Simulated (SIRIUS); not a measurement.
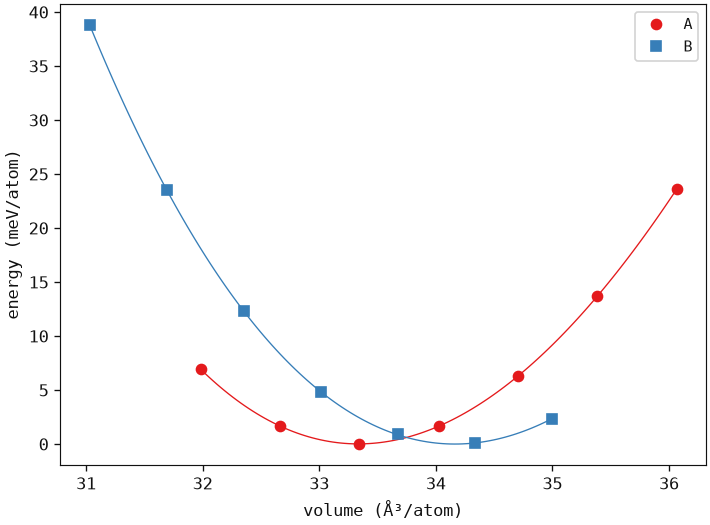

Plotted: energy against volume, with one curve for each functional, for Y (space group P6_3/mmc). The labels are replaced by letters. In alphabetical order the cases are: BLYP; RPBE.

Method: all-electron LAPW DFT, no spin polarisation; energies at scaled volumes of the given cell, shape and fractions fixed, counted from the fit's minimum, third-order Birch-Murnaghan fit (SIRIUS 7.12.0). All runs: no spin polarisation.

```tsv
setting	value
occupations	Fermi–Dirac
smearing width	0.05 eV
potentials	all electron FP LAPW
```

> Which letter stands for which functional?

A: BLYP; B: RPBE.

Caveats: the atomic fractions, and in a volume scan the shape, are frozen while scaling, which makes layered, chain and framework solids too stiff.

Timing: of two timed runs behind this (inputs of 2 to 4 atoms), the shorter took 6.1 min of wall time and the longer 49 min, on one thread of Arm Neoverse V1 or Intel Xeon at 2.5 GHz (Skylake/Cascade Lake). The hosts were shared with other jobs, which can slow a run.
